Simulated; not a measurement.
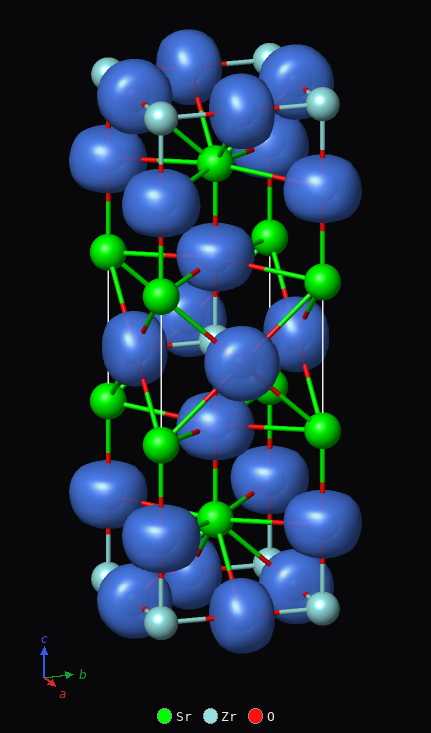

Figure 1: Sr2ZrO4. Isosurface of the ELF at 0.7 (blue), seen slightly off an axis. Only the valence region is drawn (cores and ρ < 0.01 e/Å³ removed). Sticks mark near contacts.

Space group I4/mmm; a structure generated by program, which may or may not match a known phase; computed pressure about −2 GPa in this cell.

These are results of DFT r2SCAN, scalar-relativistic, plane waves, PAW, not measurements.

```yaml
crystal:
  lattice:
    - [4.14996, 0.00000, 0.00000]
    - [0.00000, 4.14996, 0.00000]
    - [0.00000, 0.00000, 12.80640]
  atoms:
    - { symbol: Sr, position: [0.00000, 0.00000, 0.35260] }
    - { symbol: Sr, position: [0.50000, 0.50000, 0.85260] }
    - { symbol: Sr, position: [0.50000, 0.50000, 0.14740] }
    - { symbol: Sr, position: [0.00000, 0.00000, 0.64740] }
    - { symbol: Zr, position: [0.00000, 0.00000, 0.00000] }
    - { symbol: Zr, position: [0.50000, 0.50000, 0.50000] }
    - { symbol: O, position: [0.00000, 0.00000, 0.16540] }
    - { symbol: O, position: [0.50000, 0.50000, 0.66540] }
    - { symbol: O, position: [0.50000, 0.50000, 0.33460] }
    - { symbol: O, position: [0.00000, 0.00000, 0.83460] }
    - { symbol: O, position: [0.00000, 0.50000, 0.00000] }
    - { symbol: O, position: [0.50000, 0.00000, 0.50000] }
    - { symbol: O, position: [0.50000, 0.00000, 0.00000] }
    - { symbol: O, position: [0.00000, 0.50000, 0.50000] }
```

Q: Identify the bonds, lone pairs and shells in this picture.

A: The surface consists of eight regions wrapped around O (the valence shell of each), counted in one cell of 14 atoms. Any copies at cell faces, edges or corners count once.

Values along the shortest contacts:
Zr–O (2.07 Å): the ELF peaks at about 0.85 in the valence shell of O, 0.6 Å from its nucleus, and drops to about 0.20 between the two atoms (no shared electron pair shows on this line). Sr–O (2.40 Å): the ELF peaks at about 0.85 in the valence shell of O, 0.7 Å from its nucleus, and drops to about 0.10 between the two atoms (a closed-shell, largely ionic contact).

Q: Does the calculation make it a metal, or give it a gap?

A: It is gapped, with a Kohn–Sham gap of 3.7 eV on the k-point mesh, an upper bound to the gap of this method.

Timing: a run of the r2SCAN single point behind this (7 atoms in its input) took 3.3 min of wall time on one thread of Arm Neoverse V1, with a peak memory of 1 GiB. The command was `dft run input.yaml --threads 1 --pin off --max-ram 2560MiB --backend cpu --events-out ev --progress --plain --runs-dir out`. The host was shared, and the program was a development build.
